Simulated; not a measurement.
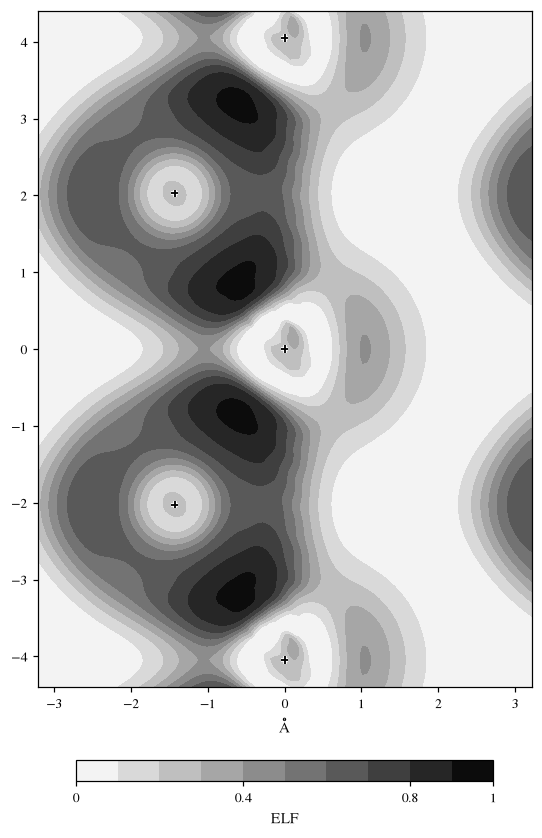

The electron localisation function on a plane through atoms (crosses mark nuclei in the plane).

Theory: DFT PBE, scalar-relativistic, plane waves, PAW.

Candidates:
A. AlAs, a = 5.73 Å, b = 5.73 Å, c = 5.73 Å, α = 90.00°, β = 90.00°, γ = 90.00°. Space group F-43m.
B. TiCo$_{3}$, a = 3.60 Å, b = 3.60 Å, c = 3.60 Å, α = 90.00°, β = 90.00°, γ = 90.00°. Space group Pm-3m; spin-polarised.

> Which candidate gave the map?

Candidate A: AlAs on the (011) plane of the conventional cell, which holds Al and As. Al–As (2.48 Å): the ELF peaks at about 0.90 between the atoms; localised, covalent bonding.

Of two timed runs behind this (PBE cell relaxation), the shorter took 9 s of wall time and the longer 87 s, on one thread of Arm Neoverse V1 or Intel Xeon 6975P-C (Granite Rapids). Shared hosts; development build.
